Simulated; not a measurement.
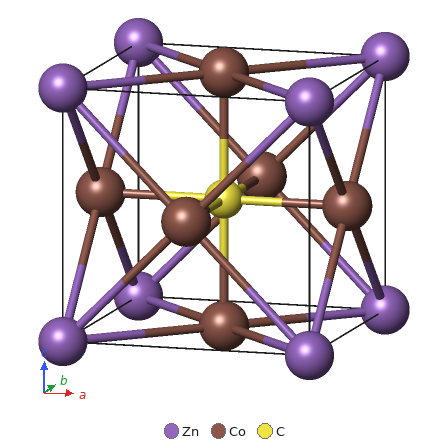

System: ZnCo₃C, space group Pm-3m (No. 221). The picture shows the cell.

Structure:
```xyz
5
Lattice="3.7270 0.0000 0.0000 0.0000 3.7270 0.0000 0.0000 0.0000 3.7270" Properties=species:S:1:pos:R:3 pbc="T T T"
Zn    0.0000    0.0000    0.0000
Co    0.0000    1.8635    1.8635
Co    1.8635    1.8635    0.0000
Co    1.8635    0.0000    1.8635
C     1.8635    1.8635    1.8635
```

Calculation: several magnetic starts of one crystal ranked at fixed atoms, signs over the magnetic atoms (u up, d down); plane-wave DFT of a periodic cell. Level: r2SCAN.

- cell charge: 0 e
- exact exchange fraction: 0
- potentials: PAW default
- wave cutoff: 500 eV
- k mesh: 10x10x10
- k shift: none
- occupation rule: Gaussian
- occupation width: 0.1 eV

What does the calculation give for the energy above the lowest of each magnetic start? The cases: non-magnetic; ferromagnetic.

Among these starts the lowest is ferromagnetic; non-magnetic is 42.3 meV/atom higher.

```json
{"magnetic start": "non-magnetic", "energy above the lowest (meV/atom)": "42.3", "largest site moment (μB)": "0.000", "final order": "non-magnetic"}
{"magnetic start": "ferromagnetic", "energy above the lowest (meV/atom)": "0.0", "largest site moment (μB)": "1.408", "final order": "ferromagnetic"}
```

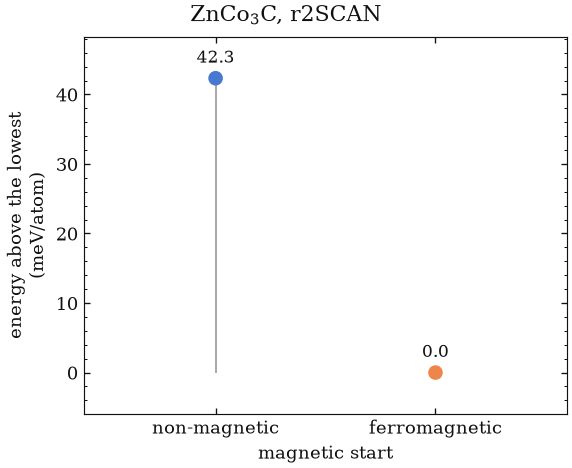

Limits of the calculation: not tested for a lower state; the state may not be the lowest.

Cost: of two timed runs behind this (r2SCAN single point; inputs of 5 atoms), the shorter took 12 s of wall time and the longer 41 s, on one thread of Intel Xeon Platinum 8488C (Sapphire Rapids). Launch command: `dft run input.yaml --threads 1 --pin off --max-ram 2560MiB --backend cpu --events-out ev --progress --plain --runs-dir out`. The hosts were shared, and the program was a development build.
